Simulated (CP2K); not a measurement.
# Energy of InAs along an even scaling of the cell

System: InAs (F-43m, 2 atoms in the cell).
Method: Kohn-Sham DFT of a periodic cell, PBEsol, GTH-PBE with UZH-TZVP basis, no spin polarisation (CP2K 2026.2).

The 6 runs differ only in the geometry, by an even scaling of the cell at fixed fractional positions. The structure derives from an entry of the Crystallography Open Database.

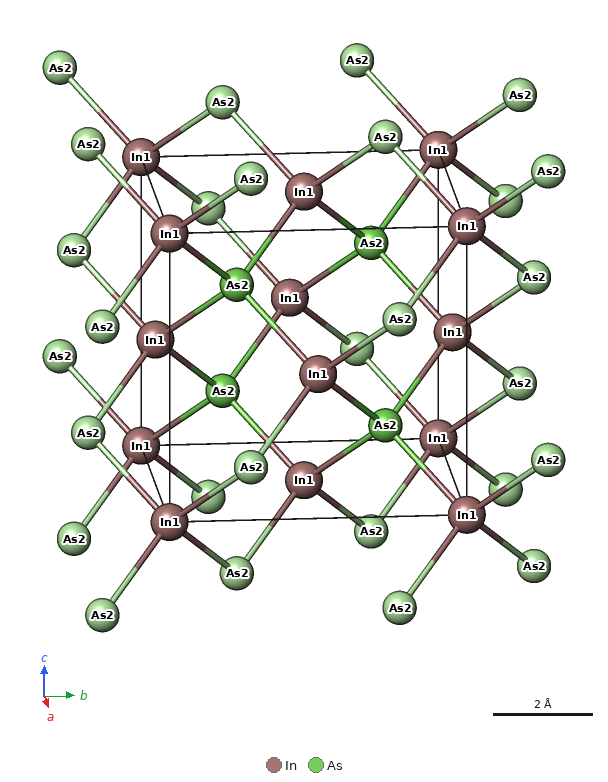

Figure 1. The structure of run 4 (ball-and-stick view of the cell 4 times as large as that of the calculation, set on its symmetry axes, seen at an oblique angle; neighbours outside the cell are drawn fainter; atoms are numbered from 1 in the order of the input).

**Input of run 4**
```
&GLOBAL
  PROJECT inas_eos
  RUN_TYPE ENERGY_FORCE
  PRINT_LEVEL LOW
&END GLOBAL
&FORCE_EVAL
  METHOD QS
  STRESS_TENSOR ANALYTICAL
  &DFT
    BASIS_SET_FILE_NAME BASIS_MOLOPT_UZH
    POTENTIAL_FILE_NAME POTENTIAL_UZH
    WFN_RESTART_FILE_NAME previous-RESTART.kp
    &MGRID
      CUTOFF 450
      REL_CUTOFF 60
      NGRIDS 5
    &END MGRID
    &QS
      METHOD GPW
      EPS_DEFAULT 1.0E-9
    &END QS
    &KPOINTS
      SCHEME MONKHORST-PACK 8 8 8
      GAMMA_CENTERED T
      SYMMETRY T
      SYMMETRY_BACKEND SPGLIB
    &END KPOINTS
    &SCF
      SCF_GUESS RESTART
      EPS_SCF 1.0E-6
      MAX_SCF 100
      ADDED_MOS 10
      CHOLESKY OFF
      EPS_EIGVAL 1.0E-7
      &DIAGONALIZATION ON
        ALGORITHM STANDARD
      &END DIAGONALIZATION
      &MIXING ON
        METHOD BROYDEN_MIXING
        ALPHA 0.4
        BETA 1.5
        NBUFFER 8
      &END MIXING
      &SMEAR ON
        METHOD FERMI_DIRAC
        ELECTRONIC_TEMPERATURE [K] 580.226
      &END SMEAR
    &END SCF
    &XC
      &XC_FUNCTIONAL
        &GGA_X_PBE_SOL
        &END GGA_X_PBE_SOL
        &GGA_C_PBE_SOL
        &END GGA_C_PBE_SOL
      &END XC_FUNCTIONAL
    &END XC
    &PRINT
      &KPOINTS ON
      &END KPOINTS
      &MULLIKEN ON
      &END MULLIKEN
      &MO ON
        ENERGIES T
        OCCUPATION_NUMBERS T
        &EACH
          QS_SCF 0
        &END EACH
        ADD_LAST NUMERIC
      &END MO
    &END PRINT
  &END DFT
  &SUBSYS
    &CELL
      ABC 4.2963628949 4.2963628950 4.2963628949
      ALPHA_BETA_GAMMA 60.0000000002 59.9999999992 59.9999999997
      PERIODIC XYZ
    &END CELL
    &COORD
      SCALED
      In  0.0000000000 0.0000000000 0.0000000000
      As  0.7500000000 0.7500000000 0.7500000000
    &END COORD
    &KIND In
      BASIS_SET TZVP-MOLOPT-PBE-GTH-q13
      POTENTIAL GTH-PBE-q13
    &END KIND
    &KIND As
      BASIS_SET TZVP-MOLOPT-PBE-GTH-q5
      POTENTIAL GTH-PBE-q5
    &END KIND
    &PRINT
      &ATOMIC_COORDINATES ON
      &END ATOMIC_COORDINATES
      &CELL ON
      &END CELL
    &END PRINT
  &END SUBSYS
  &PRINT
    &FORCES ON
    &END FORCES
    &STRESS_TENSOR ON
    &END STRESS_TENSOR
  &END PRINT
&END FORCE_EVAL
```

Command:
```bash
OMP_NUM_THREADS=2 cp2k.psmp -i inas_eos.inp -o inas_eos.out
```

Run 5 has the same physical settings and fractional positions; its lattice vectors (Å) are:
```
   4.324262    0.000000    0.000000
   2.162131    3.744921    0.000000
   2.162131    1.248307    3.530745
```

**Results, with one run withheld**

```csv
run,volume per atom (Å³),"free energy per atom, from the lowest run given (meV)",pressure (GPa)
1,25.840,63.24,7.63
2,26.389,40.13,5.87
3,26.939,22.76,4.28
4,28.039,3.03,1.57
5,28.588,?,?
6,29.138,0.00,−0.60
```

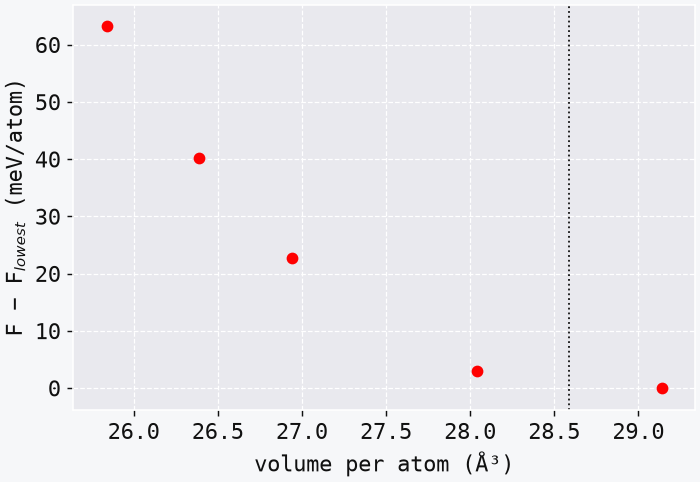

Figure 2. Free energy per atom of the runs given; the dotted line marks run 5.

Fit the runs given and predict run 5.

A cubic polynomial in V^(−2/3) (the Birch–Murnaghan form), fitted to the 5 runs given, misses them by under 0.01 meV per atom. With x = V^(−2/3) − 0.11049 Å⁻², it reads F = 15.746 + 8091.9 x + 1.0121e+06 x² + 3.1333e+06 x³ (meV per atom). At run 5 it gives −0.35 meV per atom, and the run itself gives −0.35. The slope of the fit gives a pressure −dF/dV of 0.42 GPa there, and the run prints 0.42 GPa. The fit has its minimum at 28.807 Å³ per atom, where V d²F/dV² gives 54.5 GPa: the bulk modulus at this level, since symmetry fixes the shape and the positions.

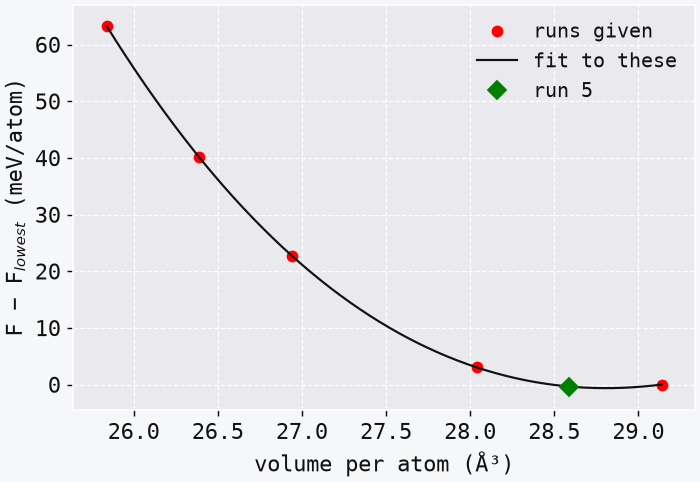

Figure 3. The fit and the withheld run.

**Some lines of the output (run 5)**
```
[...]
 CELL| Volume [angstrom^3]:                                            57.176957
 CELL_REF| Volume [angstrom^3]:                                        57.176957
                        Smear method:                                FERMI_DIRAC
  Step     Update method      Time    Convergence         Total energy    Change
  Fermi energy:                                                 0.15191218166081
  Total energy:                                               -62.53896670145676
  Total energy (extrapolated to T->0):                        -62.53895664757117
 MO| E(Fermi):            0.151912 a.u.          4.133741 eV
 MO| Band gap:            0.133281 a.u.          3.626767 eV
 MO| Band gap:            0.142478 a.u.          3.877035 eV
 MO| Band gap:            0.143099 a.u.          3.893924 eV
 MO| Band gap:            0.169990 a.u.          4.625651 eV
 MO| Band gap:            0.184743 a.u.          5.027101 eV
 MO| Band gap:            0.182533 a.u.          4.966968 eV
```

Timing: 6 timed runs behind this (PBEsol single point; inputs of 2 atoms) took 23 to 27 s of wall time each (median 25 s), on 2 threads of Arm Neoverse V1. The hosts were shared, so the times are rough.
